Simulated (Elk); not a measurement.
CdI2 (space group P-3m1, No. 164): the input geometry of an electronic-structure calculation (not necessarily at equilibrium).

```xyz
3
Lattice="4.2910 0.0000 0.0000 -2.1455 3.7161 0.0000 0.0000 0.0000 7.3036" Properties=species:S:1:pos:R:3 pbc="T T T"
Cd    0.0000    0.0000    0.0000
I     0.0000    2.4774    1.7221
I     2.1455    1.2387    5.5815
```

Bonds are taken as Cd–I below 3.4 Å. The graph is simplified in the usual way: terminal and isolated atoms are pruned, two-connected atoms become edges.

What net does this leave?

The result is a binodal (3,6)-connected, two-periodic (layers) net: I is a 3-connected node; Cd is a 6-connected node, in the ratio 2:1. It is the kgd net, known from the layers of CdI2 (1T type). The layers lie parallel to (001).

| node | links | point symbol | coordination sequence |
| --- | --- | --- | --- |
| I | 3 | 4³ | 3 12 9 24 15 |
| Cd | 6 | 4⁶·6⁶·8³ | 6 6 18 12 30 |

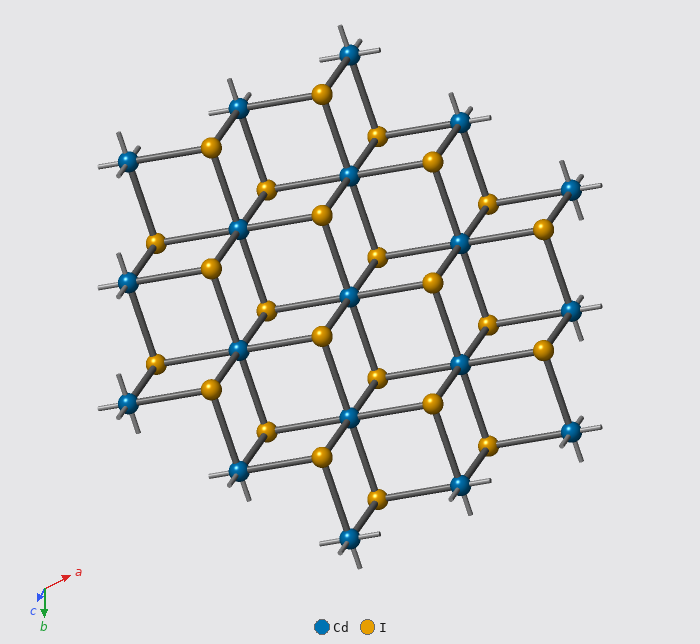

Nodes are coloured by topological kind. One layer is drawn. Edges to nodes outside the piece are drawn as stubs.

Cost: the run behind this (3 atoms in its input) took 2.6 min (wall time) on one thread (processor not recorded).
